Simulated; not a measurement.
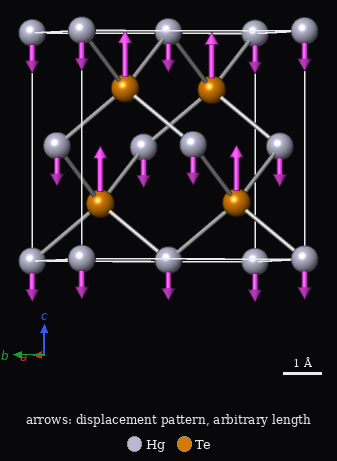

One vibrational mode of crystalline HgTe relaxed at 20 GPa at the zone centre. Displacements are drawn as pink arrows; their common scale and sign are arbitrary. The picture is a ball-and-stick view of the conventional cell (4 times the calculation's cell), seen from a free direction. Lengths and directions refer to the drawn axes.

Level of theory: DFT PBE, scalar-relativistic, plane waves, PAW.

Input
```yaml
crystal:
  lattice:
    - [0.0, 3.0266491897, 3.0266491897]
    - [3.0266491897, 0.0, 3.0266491897]
    - [3.0266491897, 3.0266491897, 0.0]
  atoms:
    - { symbol: Hg, position: [0.0, 0.0, 0.0] }
    - { symbol: Te, position: [0.75, 0.75, 0.75] }
basis:
  ecutwfc: 420
kpoints:
  mp_grid: { grid: [12, 12, 12] }
hamiltonian:
  xc: pbe
scf:
  occupations: { method: fermi_dirac, width: 0.15 }
output:
  eigenvalues: true
phonons:
  method: dfpt
  eigenvectors: true
```

Command:
```bash
dft run input.yaml --threads 1 --pin off --max-ram 3072MiB --backend cpu --events-out ev --progress --plain --runs-dir out
```

The frequencies depend somewhat on the k-mesh and the smearing.

Describe the mode and give its frequency.

Answer. This is the T₂ mode (triply degenerate; one member of the set is drawn) at 173 cm⁻¹, the only optical level, infrared- and Raman-active by symmetry. The Te sublattice moves against the Hg sublattice, along c; the kinetic energy is shared as Te 61 %, Hg 39 %. In this calculation the crystal has no gap, so free carriers would screen its infrared response.

Timing: the PBE phonon run behind this took 34 s (wall time) on one thread of Intel Xeon 6975P-C (Granite Rapids), with a peak memory of 0.86 GiB. The host was shared, so the time is rough. The program was a development build.
